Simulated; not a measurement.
## Geometry relaxation of SnO₂ (part 1 of 2)

- system: SnO₂ (6 atoms in the cell)
- method: DFT r2SCAN, scalar-relativistic, plane waves, PAW, no spin polarisation

The structure derives from a Materials Project entry.

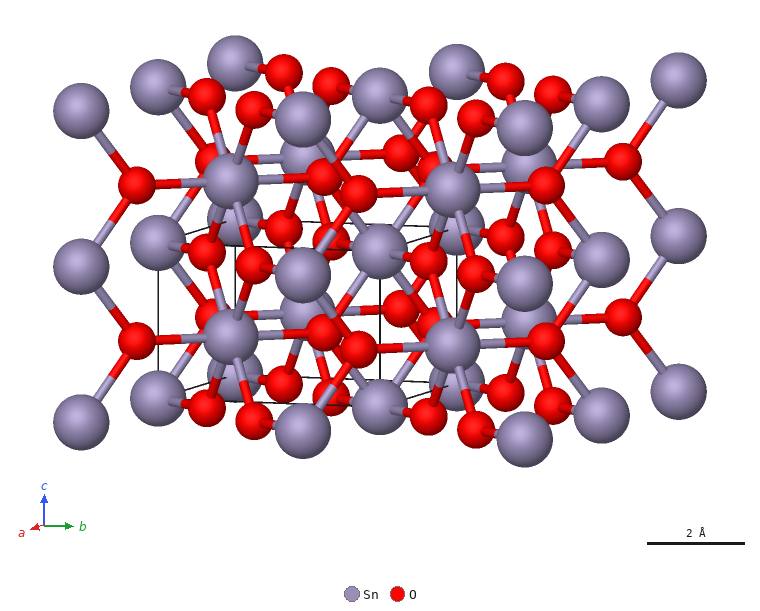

*The input geometry (ball-and-stick view of the cell of the calculation, repeated 2 × 2 × 2, seen slightly off an axis). An atom can appear more than once, as a periodic image.*

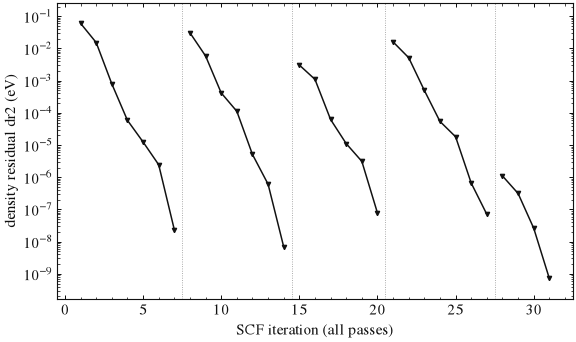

*Convergence of the self-consistent field: density residual dr2 against the SCF iteration. The dotted lines part the SCF passes of the relaxation: geometry steps, rejected trials and re-solves on a re-selected basis.*

The 5 passes take 4 to 7 iterations each, 31 in all.

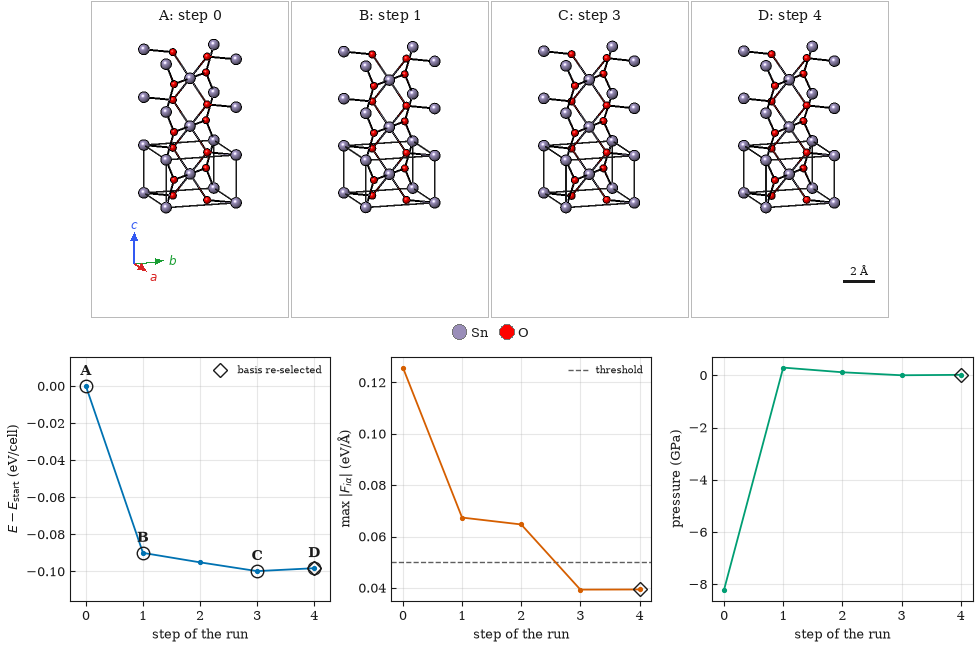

*Frames of the relaxation (ball-and-stick view of the cell of the calculation, repeated 1 × 1 × 3, seen slightly off an axis) above the curves, on which the letters mark them (the first geometry is step 0 here and step 1 in the log).*

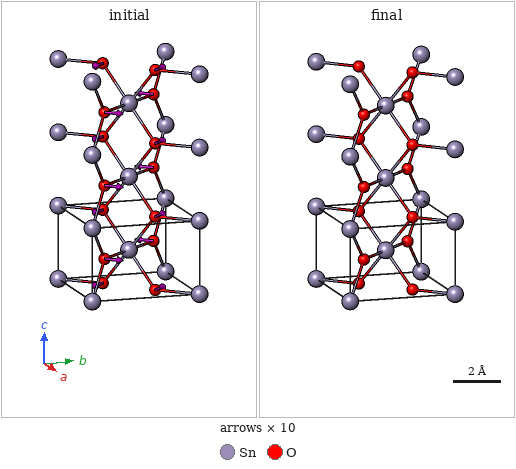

*Before (left) and after (right) the relaxation, at one scale (ball-and-stick view of the cell of the calculation, repeated 1 × 1 × 3, seen slightly off an axis). The pink arrows give the displacements (without the part carried along by the change of the cell), magnified 10 times.*

After 3 geometry steps the energy has fallen by 99.8 meV per cell of the calculation. Largest force component: 0.13 eV/Å at the start, 0.039 eV/Å at the end. Pressure: −8.21 GPa at the start and 0.02 GPa at the end. The largest moves relative to the cell, 0.092 Å, are those of O3, O4, O5 and O6. Sn stays in place. The drawn cell changes as follows: a 4.788 → 4.759 Å (−0.6 %), b 4.867 → 4.759 Å (−2.2 %), c 3.241 → 3.200 Å (−1.2 %); the volume changes by −4.0 %. Among the contacts that change: Sn1–O4 2.096 → 2.057 Å, Sn1–O3 2.092 → 2.067 Å. The space group, which depends on the tolerance, stays Pnnm (No. 58). A last SCF at the same geometry on a re-selected plane-wave basis shifts the energy by +1.6 meV per cell of the calculation. (Atoms are counted from 1 in the order of the input.)

The input that produced these results follows, with the program's output.

Input:
```yaml
crystal:
  lattice:
    - [4.788004, 0.0, 0.0]
    - [0.0, 4.866582, 0.0]
    - [0.0, 0.0, 3.240898]
  atoms:
    - { symbol: Sn, position: [0.5, 0.5, 0.5] }
    - { symbol: Sn, position: [0.0, 0.0, 0.0] }
    - { symbol: O, position: [0.291855, 0.321042, 0.0] }
    - { symbol: O, position: [0.791855, 0.178958, 0.5] }
    - { symbol: O, position: [0.208145, 0.821042, 0.5] }
    - { symbol: O, position: [0.708145, 0.678958, 0.0] }
basis:
  ecutwfc: 500
kpoints:
  mp_grid: { grid: [4, 4, 6] }
hamiltonian:
  xc: r2scan
scf:
  occupations: { method: gaussian, width: 0.1 }
output:
  forces: true
  stress: true
  eigenvalues: true
relax:
  adjacent_minimum: "off"
  f_tol: 0.05
  max_steps: 80
  cell: { stress_tol: 0.5 }
```

Launch command:
```bash
dft run input.yaml --threads 1 --pin off --max-ram 2560MiB --backend cpu --events-out ev --progress --plain --runs-dir out
```

Output:
```
Engine: dft, x86_64-unknown-linux-gnu
Pseudopotentials: kind: paw
Pseudopotential: Sn, paw, valence charge 14, recommended cutoff 500 eV (meta_gga), Sn.paw
Pseudopotential: O, paw, valence charge 6, recommended cutoff 500 eV (meta_gga), O.paw
Functional definition: r2SCAN
  parameter k0 = 0.174
  parameter k1 = 0.065
  parameter a1 = 4.9479
  exchange = r2scan_x(k0 = k0, k1 = k1, a1 = a1)
  correlation = r2scan_c
Crystal: 6 atoms, lattice volume = 75.517 Å³
Basis set: ecut = 500 eV, 1931 PW (Γ), exchange–correlation on 144×144×96 points (64 copies of the dense FFT grid, shifted against one another)
Bands: 32, of which v1, the nominal top of the filled ones, is band 26 counted from 1 (25 counted from 0)
Symmetry: 8 space group operations
Space group: Pnnm (ITA 58), of the structure as read, at distance tolerance 4.2e-5 Å
k-points: 36 of 96
Non-local potential: Sn, projectors of the file, l = 0: 2, l = 1: 2, l = 2: 2, l = 3: 2
Non-local potential: O, projectors of the file, l = 0: 2, l = 1: 2, l = 2: 1
PAW form: soft (Blöchl's): semilocal exchange-correlation on the pseudo side does not see the compensation charge
PAW frozen core: Sn, regenerated for the run's functional (the file was generated under x = pbe(κ = 0.804, μ = 0.2195149727645171), c = pbe(β = 0.06672455060314922))
PAW frozen core: O, regenerated for the run's functional (the file was generated under x = pbe(κ = 0.804, μ = 0.2195149727645171), c = pbe(β = 0.06672455060314922))
PAW one-centre angular grid: Sn, 590 points (default); XC on 249 of its mesh's 2787 points in the sphere
PAW one-centre angular grid: O, 302 points (default); XC on 160 Gauss nodes
Initial density: superposition of atomic densities (neutral atoms: chi_scale 0, normalization atom), corrected by the library's trained network
Initial wavefunctions: pseudopotential atomic-orbital guess
Functional: x = r2scan, c = r2scan; τ floored in thin density (d = 2e-4 eV/Å³)
SCF iter   1: F=—  HF=-14352.236939 eV  |F-HF|=—  |Δ(HF+E_count)|=         —  Δρ=1.03e-2  dr2=6.05e-2  dr2_τ=2.38e-1  ethr=1.77e-3  ⟨swp⟩=5.8  Hψ=4995  notcnv=0
preconditioner: auto → Resta (q_TF=auto, 2.564 Å⁻¹)  ε∞=3.3  [insulator: Δε(μ)=1.460 eV  Ē_g=20.396 eV  σ=0.100 eV  W_gap=1.00  n_scr=18 (ndim 8)  ℏωp=30.8 eV  f_vac=0.031  D(μ)=0.00/eV (n_scr^D=0)  ε∞_Penn≈3.3]
SCF iter   2: F=—  HF=-14352.329748 eV  |F-HF|=—  |Δ(HF+E_count)|=   9.28e-2  Δρ=6.06e-3  dr2=1.53e-2  dr2_τ=1.09e-3  ethr=1.16e-4  ⟨swp⟩=2.0  Hψ=2168  notcnv=0  defer=64
SCF iter   3: F=—  HF=-14352.328582 eV  |F-HF|=—  |Δ(HF+E_count)|=   1.17e-3  Δρ=1.02e-3  dr2=7.96e-4  dr2_τ=1.37e-4  ethr=2.95e-5  ⟨swp⟩=1.0  Hψ=1088  notcnv=0  defer=64
SCF iter   4: F=—  HF=-14352.328593 eV  |F-HF|=—  |Δ(HF+E_count)|=   1.13e-5  Δρ=3.17e-4  dr2=5.87e-5  dr2_τ=5.35e-6  ethr=1.53e-6  ⟨swp⟩=2.3  Hψ=1628  notcnv=0  defer=64
SCF iter   5: F=—  HF=-14352.328599 eV  |F-HF|=—  |Δ(HF+E_count)|=   5.81e-6  Δρ=1.14e-4  dr2=1.25e-5  dr2_τ=6.45e-7  ethr=1.13e-7  ⟨swp⟩=2.1  Hψ=1643  notcnv=0  defer=64
SCF iter   6: F=—  HF=-14352.328596 eV  |F-HF|=—  |Δ(HF+E_count)|=   2.61e-6  Δρ=5.39e-5  dr2=2.45e-6  dr2_τ=7.44e-8  ethr=2.41e-8  ⟨swp⟩=2.8  Hψ=1970  notcnv=0  defer=64
SCF iter   7: F=-14352.328596 eV  HF=-14352.328596 eV  |F-HF|=3.62e-9  |Δ(HF+E_count)|=   5.55e-7  Δρ=5.66e-6  dr2=2.35e-8  dr2_τ=1.57e-9  ethr=1.92e-10  ⟨swp⟩=9.0  Hψ=6034  notcnv=0
SCF 1 converged in 7 iterations: F = -14352.328596 eV  dr2 = 2.35e-8
  greatest PAW one-centre occupation: 0.995 electrons in one spin orbital (limit 2), on the Sn atom at site 0 (counted from 0), in its partial waves of l = 2
relax step   1: F+E_penalty+E_count = -14352.32859566 eV  Δ(F+E_penalty+E_count) = +0.000e0 eV  max|allowed force component| = 1.258e-1 eV/Å  Δτ_max = 0.0000 Å  P = -8.206 GPa  Ω = 75.517 Å³  (7 SCF iters, dr2 threshold 1.00e-7 eV, accepted)
Crystal: 6 atoms, lattice volume = 72.357 Å³
Basis set: ecut = 500 eV, 1851 PW (Γ), exchange–correlation on 144×144×96 points (64 copies of the dense FFT grid, shifted against one another)
Initial density: handed on by an earlier stage of this run
Initial wavefunctions: those handed on with the density
iter 1 solved again at ethr=6.19e-5 eV; its pass at ethr=3.10e-3 eV (dr2=3.22e-2 eV) is discarded
SCF iter   1: F=—  HF=-14352.388860 eV  |F-HF|=—  |Δ(HF+E_count)|=         —  Δρ=7.60e-3  dr2=3.07e-2  dr2_τ=1.17e-1  ethr=6.19e-5  ⟨swp⟩=1.3  Hψ=5837  notcnv=0
preconditioner: auto → Resta (q_TF=auto, 2.582 Å⁻¹)  ε∞=3.3  [insulator: Δε(μ)=1.832 eV  Ē_g=20.850 eV  σ=0.100 eV  W_gap=1.00  n_scr=18 (ndim 8)  ℏωp=31.5 eV  f_vac=0.021  D(μ)=0.00/eV (n_scr^D=0)  ε∞_Penn≈3.3]
SCF iter   2: F=—  HF=-14352.418844 eV  |F-HF|=—  |Δ(HF+E_count)|=   3.00e-2  Δρ=3.32e-3  dr2=5.86e-3  dr2_τ=3.74e-4  ethr=5.91e-5  ⟨swp⟩=2.0  Hψ=1944  notcnv=0
SCF iter   3: F=—  HF=-14352.418554 eV  |F-HF|=—  |Δ(HF+E_count)|=   2.90e-4  Δρ=9.60e-4  dr2=4.17e-4  dr2_τ=4.03e-5  ethr=1.13e-5  ⟨swp⟩=3.0  Hψ=2088  notcnv=0
SCF iter   4: F=—  HF=-14352.418603 eV  |F-HF|=—  |Δ(HF+E_count)|=   4.84e-5  Δρ=3.96e-4  dr2=1.12e-4  dr2_τ=9.21e-6  ethr=8.02e-7  ⟨swp⟩=2.0  Hψ=1646  notcnv=0
SCF iter   5: F=—  HF=-14352.418578 eV  |F-HF|=—  |Δ(HF+E_count)|=   2.46e-5  Δρ=9.72e-5  dr2=5.12e-6  dr2_τ=6.38e-7  ethr=2.16e-7  ⟨swp⟩=2.0  Hψ=1659  notcnv=0
SCF iter   6: F=—  HF=-14352.418578 eV  |F-HF|=—  |Δ(HF+E_count)|=   6.12e-8  Δρ=3.46e-5  dr2=6.10e-7  dr2_τ=3.44e-8  ethr=1.15e-9  ⟨swp⟩=7.1  Hψ=5261  notcnv=0
SCF iter   7: F=-14352.418578 eV  HF=-14352.418578 eV  |F-HF|=2.22e-9  |Δ(HF+E_count)|=   8.32e-8  Δρ=3.13e-6  dr2=6.91e-9  dr2_τ=3.06e-10  ethr=1.15e-9  ⟨swp⟩=5.7  Hψ=4394  notcnv=0
SCF 2 converged in 7 iterations: F = -14352.418578 eV  dr2 = 6.91e-9
  greatest PAW one-centre occupation: 0.996 electrons in one spin orbital (limit 2), on the Sn atom at site 1 (counted from 0), in its partial waves of l = 2
relax step   2: F+E_penalty+E_count = -14352.41857803 eV  Δ(F+E_penalty+E_count) = -8.998e-2 eV  max|allowed force component| = 6.739e-2 eV/Å  Δτ_max = 0.0189 Å  P = +0.294 GPa  Ω = 72.357 Å³  energy of the carried Pulay correction = +1.462e-3 eV  (7 SCF iters, dr2 threshold 6.00e-7 eV, accepted)
Crystal: 6 atoms, lattice volume = 72.437 Å³
Basis set: ecut = 500 eV, 1859 PW (Γ), exchange–correlation on 144×144×96 points (64 copies of the dense FFT grid, shifted against one another)
iter 1 solved again at ethr=5.52e-6 eV; its pass at ethr=3.10e-3 eV (dr2=2.87e-3 eV) is discarded
SCF iter   1: F=—  HF=-14352.419849 eV  |F-HF|=—  |Δ(HF+E_count)|=         —  Δρ=4.30e-3  dr2=3.06e-3  dr2_τ=8.72e-2  ethr=5.52e-6  ⟨swp⟩=3.0  Hψ=5980  notcnv=0
preconditioner: auto → Resta (q_TF=auto, 2.582 Å⁻¹)  ε∞=3.3  [insulator: Δε(μ)=1.804 eV  Ē_g=20.784 eV  σ=0.100 eV  W_gap=1.00  n_scr=18 (ndim 8)  ℏωp=31.5 eV  f_vac=0.025  D(μ)=0.00/eV (n_scr^D=0)  ε∞_Penn≈3.3]
SCF iter   2: F=—  HF=-14352.423539 eV  |F-HF|=—  |Δ(HF+E_count)|=   3.69e-3  Δρ=2.18e-3  dr2=1.10e-3  dr2_τ=9.66e-5  ethr=5.52e-6  ⟨swp⟩=2.0  Hψ=2280  notcnv=0
SCF iter   3: F=—  HF=-14352.423607 eV  |F-HF|=—  |Δ(HF+E_count)|=   6.78e-5  Δρ=4.41e-4  dr2=6.24e-5  dr2_τ=1.91e-5  ethr=2.11e-6  ⟨swp⟩=2.3  Hψ=1397  notcnv=0
SCF iter   4: F=—  HF=-14352.423668 eV  |F-HF|=—  |Δ(HF+E_count)|=   6.13e-5  Δρ=1.94e-4  dr2=1.11e-5  dr2_τ=1.83e-6  ethr=1.20e-7  ⟨swp⟩=2.0  Hψ=1589  notcnv=0
SCF iter   5: F=—  HF=-14352.423678 eV  |F-HF|=—  |Δ(HF+E_count)|=   1.03e-5  Δρ=9.91e-5  dr2=3.12e-6  dr2_τ=4.23e-7  ethr=2.13e-8  ⟨swp⟩=2.0  Hψ=1518  notcnv=0
SCF iter   6: F=-14352.423682 eV  HF=-14352.423682 eV  |F-HF|=2.35e-10  |Δ(HF+E_count)|=   3.20e-6  Δρ=1.65e-5  dr2=7.79e-8  dr2_τ=8.84e-9  ethr=1.15e-9  ⟨swp⟩=3.4  Hψ=4451  notcnv=0
SCF 3 converged in 6 iterations: F = -14352.423682 eV  dr2 = 7.79e-8
relax step   3: F+E_penalty+E_count = -14352.42368162 eV  Δ(F+E_penalty+E_count) = -5.104e-3 eV  max|allowed force component| = 6.470e-2 eV/Å  Δτ_max = 0.0231 Å  P = +0.115 GPa  Ω = 72.437 Å³  energy of the carried Pulay correction = +1.424e-3 eV  (6 SCF iters, dr2 threshold 6.00e-7 eV, accepted)
Crystal: 6 atoms, lattice volume = 72.485 Å³
Basis set: ecut = 500 eV, 1867 PW (Γ), exchange–correlation on 144×144×96 points (64 copies of the dense FFT grid, shifted against one another)
iter 1 solved again at ethr=3.06e-5 eV; its pass at ethr=3.10e-3 eV (dr2=1.59e-2 eV) is discarded
```
